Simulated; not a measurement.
**What a change does: single-point calculation on MoS₂**

System: MoS₂ (R3m, 9 atoms in the cell).
Method of the first run: DFT PBE, scalar-relativistic, plane waves, PAW, no spin polarisation.

The structure derives from a Materials Project entry. Text and figures count atoms from 1; the logs count them from 0 in places.

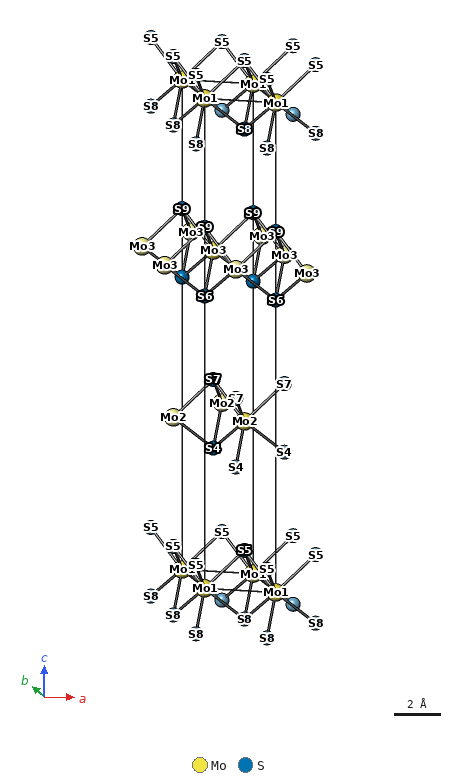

Figure 1. The input geometry (ball-and-stick view of the cell of the calculation, seen slightly off an axis; neighbours outside the cell are drawn fainter; atoms are numbered from 1 in the order of the input). Near neighbours in the crystal (not all of them lie inside the picture): Mo has 6 S at 2.41 Å; S has 3 Mo at 2.41 Å.

### Input, the first run
```yaml
crystal:
  lattice:
    - [3.1851766528, 0.0, 0.0]
    - [-1.5925883264, 2.7584438968, 0.0]
    - [0.0, 0.0, 22.3150048317]
  atoms:
    - { symbol: Mo, position: [0.0, 0.0, 0.0002222305] }
    - { symbol: Mo, position: [0.6666666667, 0.3333333333, 0.3335555638] }
    - { symbol: Mo, position: [0.3333333333, 0.6666666667, 0.6668888972] }
    - { symbol: S, position: [0.3333333333, 0.6666666667, 0.2635336134] }
    - { symbol: S, position: [0.6666666667, 0.3333333333, 0.0702431561] }
    - { symbol: S, position: [0.0, 0.0, 0.5968669467] }
    - { symbol: S, position: [0.3333333333, 0.6666666667, 0.4035764895] }
    - { symbol: S, position: [0.6666666667, 0.3333333333, 0.93020028] }
    - { symbol: S, position: [0.0, 0.0, 0.7369098228] }
basis:
  ecutwfc: 420
kpoints:
  mp_grid: { grid: [12, 12, 2] }
hamiltonian:
  xc: pbe
scf:
  occupations: { method: gaussian, width: 0.02 }
output:
  forces: true
  stress: true
  eigenvalues: true
  write_density: true
  write_potential: true
  elf: true
  volumetric_format: npy
```

Launched with:
```bash
dft run input.yaml --threads 1 --pin off --max-ram 2560MiB --backend cpu --events-out ev --progress --plain --runs-dir out
```

Hardware: 1 thread of Intel Xeon @ 2.50GHz (Skylake/Cascade Lake), 32 GiB of memory available, shared host.

### Output, shortened to warnings, some set-up lines, iterations and results (the first run)
```
Basis set: ecut = 420 eV, 3891 PW (Γ), exchange–correlation on 48×48×300 points (8 copies of the dense FFT grid, shifted against one another)
Symmetry: 18 space group operations
k-points: 38 of 288 (time reversal used)
Initial density: superposition of atomic densities (neutral atoms: chi_scale 0, normalization atom), corrected by the library's trained network
[...]
SCF iter   1: F=—  HF=-20288.441669 eV  |F-HF|=—  |Δ(HF+E_count)|=         —  Δρ=4.94e-3  dr2=1.77e-2  ethr=1.77e-3  ⟨swp⟩=8.6  Hψ=8359  notcnv=0
SCF iter   2: F=—  HF=-20288.453930 eV  |F-HF|=—  |Δ(HF+E_count)|=   1.23e-2  Δρ=2.79e-3  dr2=4.38e-3  ethr=2.28e-5  ⟨swp⟩=2.4  Hψ=3243  notcnv=0  defer=103
SCF iter   3: F=—  HF=-20288.461055 eV  |F-HF|=—  |Δ(HF+E_count)|=   7.13e-3  Δρ=1.07e-3  dr2=2.43e-3  ethr=5.61e-6  ⟨swp⟩=2.0  Hψ=2763  notcnv=0  defer=103
SCF iter   4: F=—  HF=-20288.461678 eV  |F-HF|=—  |Δ(HF+E_count)|=   6.23e-4  Δρ=1.26e-4  dr2=5.07e-5  ethr=3.12e-6  ⟨swp⟩=2.0  Hψ=2368  notcnv=0  defer=103
SCF iter   5: F=—  HF=-20288.461480 eV  |F-HF|=—  |Δ(HF+E_count)|=   1.98e-4  Δρ=5.31e-5  dr2=1.55e-5  ethr=6.50e-8  ⟨swp⟩=2.0  Hψ=2747  notcnv=0  defer=103
SCF iter   6: F=—  HF=-20288.461479 eV  |F-HF|=—  |Δ(HF+E_count)|=   1.12e-7  Δρ=2.16e-5  dr2=2.71e-6  ethr=1.99e-8  ⟨swp⟩=2.3  Hψ=2445  notcnv=0  defer=103
SCF iter   7: F=—  HF=-20288.461481 eV  |F-HF|=—  |Δ(HF+E_count)|=   1.09e-6  Δρ=6.14e-6  dr2=1.02e-7  ethr=1.28e-10  ⟨swp⟩=12.6  Hψ=14505  notcnv=0
SCF iter   8: F=-20288.461481 eV  HF=-20288.461481 eV  |F-HF|=4.48e-9  |Δ(HF+E_count)|=   1.15e-7  Δρ=2.66e-6  dr2=2.96e-8  ethr=1.28e-10  ⟨swp⟩=9.6  Hψ=12352  notcnv=0
SCF 1 converged in 8 iterations: F = -20288.461481 eV  dr2 = 2.96e-8
SCF converged after 8 iterations
Free energy (F): -20288.461481 eV
Harris-Foulkes:  -20288.461481 eV  (|F-HF|=4.48e-9)
Internal energy: -20288.461481 eV  (E = F + TS)
E sigma→0 (E₀):  -20288.461481 eV
Fermi energy:    8.249186 eV
--- Per-component energies (eV) ---
  E_band       = -693.751079
  E_kinetic    = 1964.682149
  E_local      = -8815.687202  (includes V_loc(G=0)·N_el)
  E_nonlocal   = 597.193593
  E_hartree    = 3616.467774
  E_xc         = -1134.139411
  E_vxc        = -1213.074279  (∫ρ·V_xc dr)
  E_paw        = -13204.411002  (= ΣΔE_a)
  E_vpaw       = -459.803104  (= ΣTr[D̂ρ^β])
  E_aug_tail   = 0.000129  (compensation charges beyond the density's cutoff)
  E_ewald      = -3312.567511
  E_smearing   = -0.000000  (= −TS)
  E_closure    = 0.000000  (closes the sum)
  Σ components = -20288.461481   (vs F -20288.461481, Δ=0.00e0)
--- Forces (eV/Å), atoms counted from 1 ---
  atom   1  Mo     0.00000000    -0.00000000    -0.00010876
  atom   2  Mo     0.00000000    -0.00000000    -0.00010876
  atom   3  Mo     0.00000000    -0.00000000    -0.00010876
  atom   4  S     -0.00000000    -0.00000000    -0.00067258
  atom   5  S      0.00000000    -0.00000000     0.00071716
  atom   6  S     -0.00000000    -0.00000000    -0.00067258
  atom   7  S     -0.00000000    -0.00000000     0.00071716
  atom   8  S     -0.00000000    -0.00000000    -0.00067258
  atom   9  S     -0.00000000    -0.00000000     0.00071716
  max |Σ_I F_I| component: 1.93e-4 eV/Å
--- Stress (GPa, compression-positive) ---
       -0.006783      -0.000000       0.000000
        0.000000      -0.006783      -0.000000
        0.000000      -0.000000       0.006250
  P = ⅓ Tr σ = -0.0024 GPa (-0.024 kbar)
```

The input of the second run differs as follows (lines with − go, lines with + come):
```diff
+  symmetry: { detect: false }
+  hubbard: { sites: [{ species: Mo, l: d, u_eff: 8.0 }], double_counting: amf }
-  write_density: true
-  write_potential: true
-  elf: true
-  volumetric_format: npy
```

How does the second run compare with the first run?

The total energies belong to different models, so their difference says nothing on which is more stable or more accurate. The gap on the mesh goes from 1.45 to 0.07 eV. The pressure goes from 0.00 to 2.32 GPa. The largest force goes from 0.001 to 0.031 eV/Å. The SCF takes 13 iterations against 8. The irreducible k-points go from 38 to 148. On the same kind of shared host the second run took about 4.3 times as long. The two runs start from different initial densities, which also moves the count.

### Output, shortened to warnings, some set-up lines, iterations and results (the second run)
```
Basis set: ecut = 420 eV, 3891 PW (Γ), exchange–correlation on 48×48×300 points (8 copies of the dense FFT grid, shifted against one another)
Symmetry: 1 space group operations
k-points: 148 of 288 (time reversal used)
Initial density: superposition of atomic densities (chi_scale 0.1, normalization cell, long waves of neutral atoms under a Hubbard term (reshape's long-wave potential 0.16 eV rms, cloud 2.59 Å wide))
[...]
SCF iter   1: F=—  HF=-20290.738833 eV  |F-HF|=—  |Δ(HF+E_count)|=         —  Δρ=5.77e-2  dr2=8.11e0  ethr=3.10e-3  ⟨swp⟩=8.8  Hψ=32500  notcnv=0
SCF iter   2: F=—  HF=-20289.145280 eV  |F-HF|=—  |Δ(HF+E_count)|=    1.59e0  Δρ=2.35e-2  dr2=2.62e0  ethr=3.10e-3  ⟨swp⟩=2.9  Hψ=15221  notcnv=0  defer=411
SCF iter   3: F=—  HF=-20288.860931 eV  |F-HF|=—  |Δ(HF+E_count)|=   2.84e-1  Δρ=1.50e-2  dr2=5.15e-1  ethr=3.10e-3  ⟨swp⟩=2.0  Hψ=9796  notcnv=0  defer=411
SCF iter   4: F=—  HF=-20288.849384 eV  |F-HF|=—  |Δ(HF+E_count)|=   1.15e-2  Δρ=4.56e-3  dr2=3.73e-2  ethr=6.61e-4  ⟨swp⟩=2.2  Hψ=11771  notcnv=0  defer=420
SCF iter   5: F=—  HF=-20288.928839 eV  |F-HF|=—  |Δ(HF+E_count)|=   7.95e-2  Δρ=2.87e-3  dr2=1.84e-2  ethr=4.78e-5  ⟨swp⟩=2.8  Hψ=14509  notcnv=0  defer=420
SCF iter   6: F=—  HF=-20288.975185 eV  |F-HF|=—  |Δ(HF+E_count)|=   4.63e-2  Δρ=1.77e-3  dr2=6.87e-3  ethr=2.35e-5  ⟨swp⟩=3.0  Hψ=15252  notcnv=0  defer=420
SCF iter   7: F=—  HF=-20288.982843 eV  |F-HF|=—  |Δ(HF+E_count)|=   7.66e-3  Δρ=6.24e-4  dr2=1.75e-3  ethr=8.81e-6  ⟨swp⟩=2.4  Hψ=14007  notcnv=0  defer=421
SCF iter   8: F=—  HF=-20288.983219 eV  |F-HF|=—  |Δ(HF+E_count)|=   3.76e-4  Δρ=3.22e-4  dr2=4.54e-4  ethr=2.25e-6  ⟨swp⟩=2.2  Hψ=10364  notcnv=0  defer=420
SCF iter   9: F=—  HF=-20288.983266 eV  |F-HF|=—  |Δ(HF+E_count)|=   4.61e-5  Δρ=1.41e-4  dr2=8.65e-5  ethr=5.82e-7  ⟨swp⟩=2.1  Hψ=11352  notcnv=0  defer=420
SCF iter  10: F=—  HF=-20288.983151 eV  |F-HF|=—  |Δ(HF+E_count)|=   1.14e-4  Δρ=3.70e-5  dr2=6.87e-6  ethr=1.11e-7  ⟨swp⟩=2.0  Hψ=11787  notcnv=0  defer=420
SCF iter  11: F=—  HF=-20288.983159 eV  |F-HF|=—  |Δ(HF+E_count)|=   7.39e-6  Δρ=1.64e-5  dr2=2.64e-6  ethr=8.81e-9  ⟨swp⟩=2.0  Hψ=9952  notcnv=0  defer=420
SCF iter  12: F=—  HF=-20288.983159 eV  |F-HF|=—  |Δ(HF+E_count)|=   3.16e-7  Δρ=6.56e-6  dr2=2.00e-7  ethr=3.38e-9  ⟨swp⟩=2.0  Hψ=8790  notcnv=0  defer=420
SCF iter  13: F=-20288.983159 eV  HF=-20288.983159 eV  |F-HF|=4.16e-8  |Δ(HF+E_count)|=   1.72e-7  Δρ=3.18e-6  dr2=5.18e-8  ethr=1.28e-10  ⟨swp⟩=12.0  Hψ=32513  notcnv=0
SCF 1 converged in 13 iterations: F = -20288.983159 eV  dr2 = 5.18e-8
SCF converged after 13 iterations
Free energy (F): -20288.983159 eV
Harris-Foulkes:  -20288.983159 eV  (|F-HF|=4.16e-8)
Internal energy: -20288.983108 eV  (E = F + TS)
E sigma→0 (E₀):  -20288.983134 eV
Entropy (-TS):   -0.000051 eV (-0.006 meV/atom)
Fermi energy:    7.448539 eV
--- Per-component energies (eV) ---
  E_band       = -698.913724
  E_kinetic    = 1967.368327
  E_local      = -8814.315843  (includes V_loc(G=0)·N_el)
  E_nonlocal   = 598.136216
  E_hartree    = 3613.846600
  E_xc         = -1134.858273
  E_vxc        = -1213.936067  (∫ρ·V_xc dr)
  E_hubbard    = -1.931230  (on-site DFT+U / exact-exchange correction)
  E_vhub       = -3.862354  (the Hubbard potential's part of the band-sum identity)
  E_paw        = -13204.661527  (= ΣΔE_a)
  E_vpaw       = -460.005704  (= ΣTr[D̂ρ^β])
  E_aug_tail   = 0.000133  (compensation charges beyond the density's cutoff)
  E_ewald      = -3312.567511
  E_smearing   = -0.000051  (= −TS)
  E_closure    = -0.000000  (closes the sum)
  Σ components = -20288.983159   (vs F -20288.983159, Δ=0.00e0)
DFT+U double counting: amf (around mean field; hamiltonian.hubbard.double_counting)
--- Forces (eV/Å), atoms counted from 1 ---
  atom   1  Mo    -0.00002407    -0.00000922     0.00002124
  atom   2  Mo    -0.00002474    -0.00000886     0.00001170
  atom   3  Mo    -0.00001916     0.00001434     0.00004759
  atom   4  S      0.00001424     0.00000499     0.03083817
  atom   5  S      0.00001360     0.00000528    -0.03082069
  atom   6  S      0.00001099    -0.00000832     0.03077276
  atom   7  S      0.00001399     0.00000511    -0.03085703
  atom   8  S      0.00001386     0.00000522     0.03080094
  atom   9  S      0.00001083    -0.00000807    -0.03081982
  max |Σ_I F_I| component: 9.54e-6 eV/Å
--- Stress (GPa, compression-positive) ---
        3.602743       0.000048      -0.000000
        0.000048       3.602738       0.000000
       -0.000000       0.000000      -0.250787
  P = ⅓ Tr σ = 2.3182 GPa (23.182 kbar)
Occupation matrices written to [file]
```

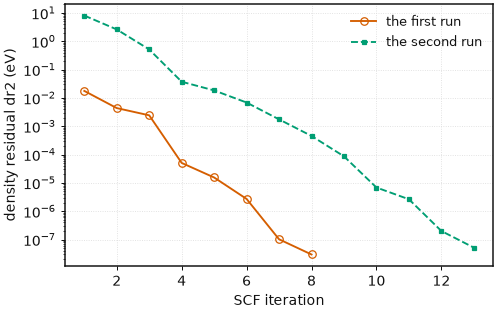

Figure 2. Convergence of the two runs: density residual dr2 against the SCF iteration. The first run takes 8 iterations in all, and the second run takes 13.

### The two runs side by side

| quantity | the first run | the second run |
| --- | --- | --- |
| outcome | converged | converged |
| free energy per atom (eV) | −2254.2735 | −2254.3315 |
| gap on the mesh (eV) | 1.45 | 0.07 |
| pressure (GPa) | 0.00 | 2.32 |
| largest force (eV/Å) | 0.001 | 0.031 |
| SCF iterations | 8 | 13 |
| irreducible k-points | 38 | 148 |
| plane waves at Γ | 3891 | 3891 |
| wall time (shared host) | 38 s | 2.7 min |
